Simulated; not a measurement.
# Run report: Sb, band-structure calculation

The run: band-structure calculation of Sb (R-3m, 2 atoms in the cell). Method and program: DFT, PBEsol, all-electron LAPW, scalar-relativistic, no spin polarisation.

The structure derives from an entry of the Crystallography Open Database. It belongs to a series of runs on one base structure; here: functional pbesol. Figures and captions count atoms from 1; the log counts them from 0 in places.

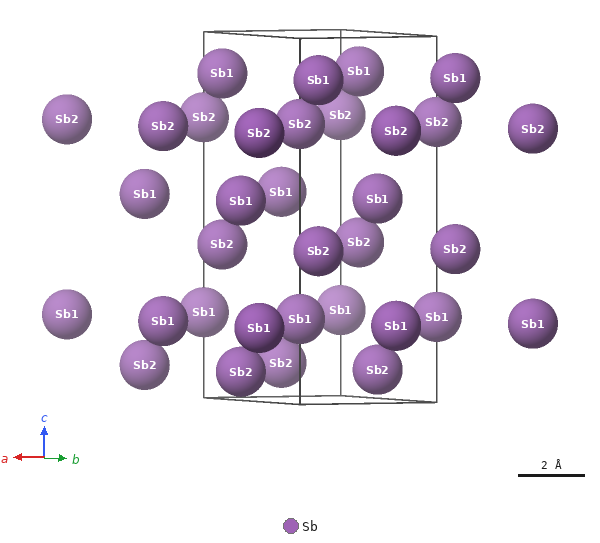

**Figure 1.** The structure as given in the input (spheres-only view of the cell 3 times as large as that of the calculation, set on its symmetry axes, repeated 2 × 2 × 1, seen at an oblique angle; atoms are numbered from 1 in the order of the input). An atom can appear more than once, as a periodic image.

**The input**
```yaml
crystal:
  lattice:
    - [2.150600332, 1.2416496806, 3.744]
    - [-2.150600332, 1.2416496806, 3.744]
    - [0.0, -2.4832993611, 3.744]
  atoms:
    - { symbol: Sb, position: [0.23364, 0.23364, 0.23364] }
    - { symbol: Sb, position: [0.76636, 0.76636, 0.76636] }
kpoints:
  mp_grid: { grid: [9, 9, 9] }
  band_path:
    path:
      - [0.0, 0.0, 0.0]
      - [0.5, 0.5, 0.5]
      - [0.7600111779, 0.2399888221, 0.5]
      - [0.5, -0.2399888221, 0.2399888221]
      - [0.5, 0.0, 0.0]
      - [0.0, 0.0, 0.0]
      - [0.369994411, -0.369994411, 0.0]
      - [0.630005589, 0.0, 0.369994411]
      - [0.5, 0.0, 0.5]
    npoints: 5
scf:
  occupations: { method: fermi_dirac, width: 0.05 }
hamiltonian:
  xc: pbesol
  pseudopotentials: { kind: all_electron, lapw: { basis_error: 0.0005 } }
output:
  forces: true
  stress: true
  eigenvalues: true
```

Launch command:
```bash
dft run input.yaml --threads 1 --pin off --max-ram 2048MiB --backend cpu --events-out ev --progress --plain --runs-dir out
```

**What the program printed**
```
LAPW: plane waves up to 8.095 Å⁻¹, error target 5.0e-4 eV per atom; small_component_spin mean_spin; Sb in spheres of 1.452 Å, 23 of its electrons in bands, Dirac shells [] (how accurate: hamiltonian.pseudopotentials.lapw.basis_error, Limitations)
Engine: dft, x86_64-unknown-linux-gnu
Pseudopotentials: kind: all_electron
Pseudopotential: Sb, LAPW, valence charge 23, lapw/all_electron/scalar/gaussian/Sb, Koelling and Harmon's equation, gaussian nucleus
Functional definition: PBEsol
  exchange = pbesol_x
  correlation = pbesol_c
Crystal: 2 atoms, lattice volume = 59.985 Å³
Basis set: ecut = 249.6409072297097 eV, 543 PW (Γ), exchange–correlation at level 2
Bands: 28, of which v1, the nominal top of the filled ones, is band 23 counted from 1 (22 counted from 0)
Symmetry: 12 space group operations
Space group: R-3m (ITA 166), of the structure as read, at distance tolerance 3.9e-5 Å
k-points: 85 of 729
Non-local potential: Sb, projectors of the file, none
Initial density: superposition of atomic densities (chi_scale 0.1, normalization cell)
Initial wavefunctions: plane waves of lowest kinetic energy (no species holds an atomic orbital)
Functional: x = pbesol(κ = 0.804, μ = 0.12345679012345678), c = pbesol(β = 0.046)
iter 1 solved again at ethr=1.53e-4 eV; its pass at ethr=1.00e-1 eV (dr2=7.04e-2 eV) is discarded
SCF iter   1: F=—  HF=-352583.643489 eV  |F-HF|=—  |Δ(HF+E_count)|=         —  Δρ=1.23e-2  dr2=7.14e-2  ethr=1.53e-4  ⟨swp⟩=3.0  Hψ=15798  notcnv=0
preconditioner: auto → Kerker (q_TF=auto, 2.610 Å⁻¹)  [metal: Δε(μ)=0.060 eV  Ē_g=9.498 eV  σ=0.050 eV  W_gap=0.29  n_scr=14 (ndim 8)  ℏωp=15.2 eV  f_vac=0.017  D(μ)=0.22/eV (n_scr^D=0)]
SCF iter   2: F=—  HF=-352583.633234 eV  |F-HF|=—  |Δ(HF+E_count)|=   1.03e-2  Δρ=8.27e-3  dr2=3.93e-2  ethr=1.53e-4  ⟨swp⟩=2.0  Hψ=7007  notcnv=0
SCF iter   3: F=—  HF=-352583.629929 eV  |F-HF|=—  |Δ(HF+E_count)|=   3.31e-3  Δρ=2.65e-3  dr2=5.71e-3  ethr=8.54e-5  ⟨swp⟩=2.0  Hψ=7003  notcnv=0
SCF iter   4: F=—  HF=-352583.628502 eV  |F-HF|=—  |Δ(HF+E_count)|=         —  Δρ=1.01e-3  dr2=1.25e-3  ethr=1.24e-5  ⟨swp⟩=2.0  Hψ=7003  notcnv=0
the basis was enlarged: its passes take 357.4 KiB over the memory plan, 1 of 1 planned eigensolver slots
SCF iter   5: F=—  HF=-352583.628347 eV  |F-HF|=—  |Δ(HF+E_count)|=   1.55e-4  Δρ=3.88e-4  dr2=1.49e-4  ethr=2.72e-6  ⟨swp⟩=2.0  Hψ=7001  notcnv=0
SCF iter   6: F=—  HF=-352583.628390 eV  |F-HF|=—  |Δ(HF+E_count)|=   4.34e-5  Δρ=1.80e-4  dr2=3.14e-5  ethr=3.24e-7  ⟨swp⟩=2.0  Hψ=7005  notcnv=0
iter 7 solved again at ethr=4.98e-9 eV; its pass at ethr=6.82e-8 eV (dr2=2.29e-6 eV) is discarded
SCF iter   7: F=—  HF=-352583.628395 eV  |F-HF|=—  |Δ(HF+E_count)|=   4.26e-6  Δρ=5.17e-5  dr2=2.28e-6  ethr=4.98e-9  ⟨swp⟩=2.0  Hψ=11973  notcnv=0
SCF iter   8: F=—  HF=-352583.628394 eV  |F-HF|=—  |Δ(HF+E_count)|=   8.94e-7  Δρ=1.43e-5  dr2=1.31e-7  ethr=4.96e-9  ⟨swp⟩=3.0  Hψ=7176  notcnv=0
SCF iter   9: F=-352583.628394 eV  HF=-352583.628394 eV  |F-HF|=4.89e-9  |Δ(HF+E_count)|=   8.09e-9  Δρ=4.34e-6  dr2=1.74e-8  ethr=2.84e-10  ⟨swp⟩=2.0  Hψ=7001  notcnv=0
SCF 1 converged in 9 iterations: F = -352583.628394 eV  dr2 = 1.74e-8
```

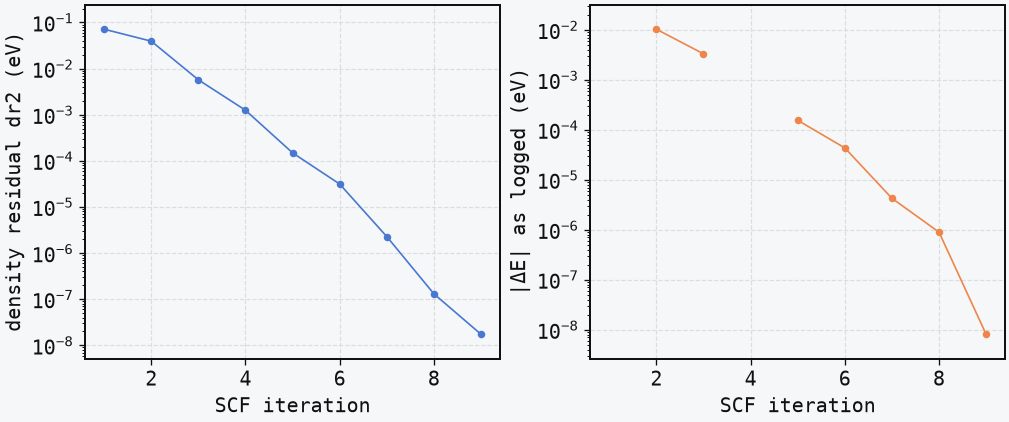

**Figure 2.** Convergence of the self-consistent field: density residual dr2 and size of the energy change against the SCF iteration. The residual falls at every step.

```
NSCF: frozen V_eff on 41 k-points
SCF converged after 9 iterations
Free energy (F): -352583.628394 eV
Harris-Foulkes:  -352583.628394 eV  (|F-HF|=4.89e-9)
Internal energy: -352583.626631 eV  (E = F + TS)
E sigma→0 (E₀):  -352583.627512 eV
Entropy (-TS):   -0.001763 eV (-0.881 meV/atom)
Fermi energy:    12.680836 eV
--- Per-component energies (eV) ---
  E_band       = -1800.874496
  E_kinetic    = 371553.018128
  E_xc         = -9132.649114
  E_electrostatic = -715003.995644  (all electrons and nuclei)
  E_smearing   = -0.001763  (= −TS)
  E_closure    = 0.000000  (closes the sum)
  E_atoms      = -352574.528891  (free atoms, spherical and without spin; not in F)
  Σ components = -352583.628394   (vs F -352583.628394, Δ=0.00e0)
  Basis errors (estimates in eV, not in F): energy 2.0e-4 per atom: plane waves 1.8e-4 (1.0e-4 summed), levels above the bands 4.2e-47, relativity 1.7e-9, radial functions 1.6e-5, core shells 4.5e-9; eigenvalues (radial functions only) 1.7e-7; not estimated: angular momenta, meshes, grids; target (lapw.basis_error) 5.0e-4; muffin-tin radii Sb 1.452 Å
--- Forces (eV/Å), atoms counted from 1 ---
  atom   1  Sb     0.00000000     0.00000000     0.14381920
  atom   2  Sb    -0.00000000    -0.00000000    -0.14381920
  max |Σ_I F_I| component: 9.25e-18 eV/Å
--- Stress (GPa, compression-positive) ---
        0.591720       0.000000      -0.000000
        0.000000       0.591720      -0.000000
       -0.000000      -0.000000       0.095493
  P = ⅓ Tr σ = 0.4263 GPa (4.263 kbar)
--- Band table (eV; the first three rows and the last of 85) ---
  k-point 0: bands = ["-131.5982", "-131.5975", "-84.6313", "-84.6313", "-84.6270", "-84.6270", "-84.6149", "-84.6117", "-16.6862", "-16.6862", "-16.5940", "-16.5940", "-16.5712", "-16.4775", "-16.4775", "-16.4736", "-16.3963", "-16.3963", "-0.0913", "7.8928", "10.6288", "10.8938", "10.8938", "14.7900", "15.4070", "15.4070", "17.8008", "17.8008"]
  k-point 1: bands = ["-131.5982", "-131.5975", "-84.6313", "-84.6313", "-84.6271", "-84.6270", "-84.6148", "-84.6117", "-16.6810", "-16.6789", "-16.5916", "-16.5899", "-16.5680", "-16.4809", "-16.4800", "-16.4766", "-16.4036", "-16.4017", "0.0461", "7.2926", "10.6674", "10.8617", "11.1197", "14.7125", "15.0392", "15.0798", "17.2788", "17.7119"]
  k-point 2: bands = ["-131.5981", "-131.5976", "-84.6313", "-84.6310", "-84.6275", "-84.6270", "-84.6145", "-84.6119", "-16.6670", "-16.6581", "-16.5853", "-16.5781", "-16.5586", "-16.4907", "-16.4905", "-16.4820", "-16.4237", "-16.4165", "0.4554", "6.0289", "10.6791", "10.7995", "11.5260", "14.1370", "14.2746", "14.3390", "17.4036", "18.0261"]
  k-point 84: bands = ["-131.5981", "-131.5975", "-84.6311", "-84.6310", "-84.6273", "-84.6272", "-84.6143", "-84.6122", "-16.6363", "-16.6352", "-16.5750", "-16.5728", "-16.5501", "-16.4935", "-16.4930", "-16.4911", "-16.4516", "-16.4503", "1.5759", "3.7372", "9.8800", "10.9376", "11.9398", "13.3770", "13.5666", "15.1299", "19.1156", "20.5343"]
```

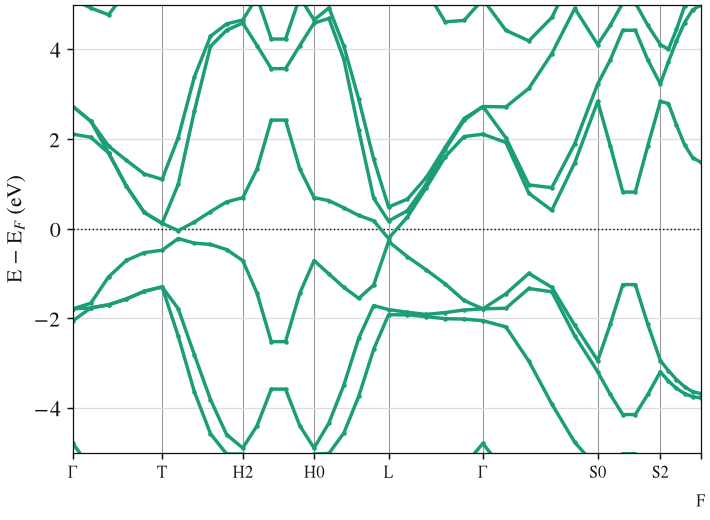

**Figure 3.** Band structure along Γ–T–H2–H0–L–Γ–S0–S2–F, with energies from the Fermi level.

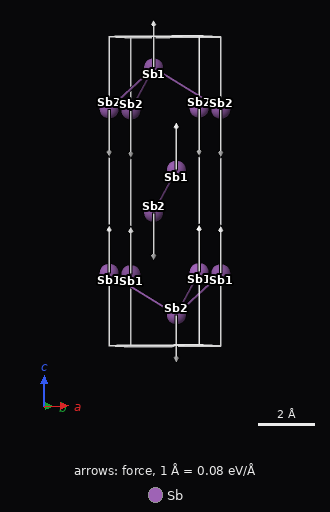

**Figure 4.** Forces on the atoms as white arrows (ball-and-stick view of the cell 3 times as large as that of the calculation, set on its symmetry axes, seen at an oblique angle; atoms are numbered from 1 in the order of the input). The largest act on Sb1, Sb2 (0.14 eV/Å). The geometry is not a stationary point of this energy.

**Summary**

| quantity | value |
| --- | --- |
| outcome | converged |
| space group (tolerance 0.01 Å) | R-3m (166) |
| electrons in bands | 46 |
| free energy | −352583.6284 eV |
| Fermi energy | 12.681 eV |
| pressure | 0.43 GPa |
| largest force (length of the vector) | 0.144 eV/Å |
| hardware | 1 thread of AMD EPYC (Zen 5), 32 GiB of memory available, shared host |
| wall time | 11 s |
| peak memory | 0.5 GiB |
